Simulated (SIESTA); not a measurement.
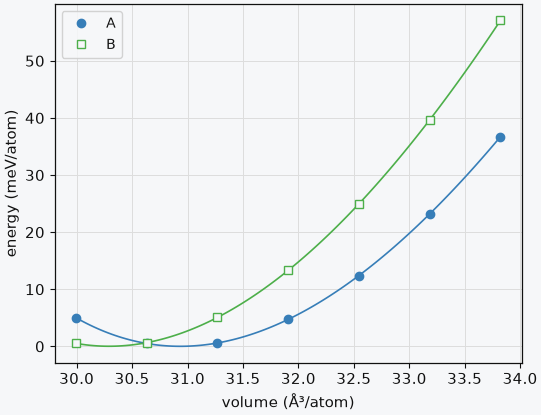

The figure compares two calculations of the energy against volume, each curve from its own zero. The first is for Ge₂Sb₂Te₅, space group Cm (No. 8).

The cell holds 9 atoms.

Calculation (SIESTA 5.4.2): DFT in numerical atomic orbitals with pseudopotentials, no spin polarisation; energies at scaled volumes of the given cell, shape and fractions fixed, counted from the fit's minimum, third-order Birch-Murnaghan fit. Level: PBEsol.

```json
{"setting": "k mesh", "value": "4×4×3"}
{"setting": "occupations", "value": "Fermi–Dirac"}
{"setting": "smearing width", "value": "0.05 eV"}
{"setting": "potentials", "value": "PseudoDojo 0.4 standard, converted to PSML, two zetas on semicore shells"}
{"setting": "program settings", "value": "basis DZP, mesh cutoff 800 Ry"}
```

In the second, the level changes from PBEsol to LDA.

### Which of A and B is the second calculation, and what did the change do?

B. The equilibrium volume falls from 30.93 to 30.29 Å³/atom (−2.1 %) and the bulk modulus rises from 52.6 to 54.3 GPa (+3.2 %).

For both, limits of the calculation: mulliken charges of long orbitals; the atomic fractions, and in a volume scan the shape, are frozen while scaling, which makes layered, chain and framework solids too stiff.

V0 and the bulk modulus come from third-order Birch–Murnaghan fits.

Wall time of the runs with 9 atoms in the input: LDA single point (7 runs), 3.4 to 4.2 min each; PBEsol single point (7 runs), 3.8 to 5 min each; LDA equation of state, 26 min; PBEsol equation of state, 30 min. They ran on one thread of Arm Neoverse V2. The times give a sense of scale, and aren't a controlled comparison. The hosts were shared with other jobs.
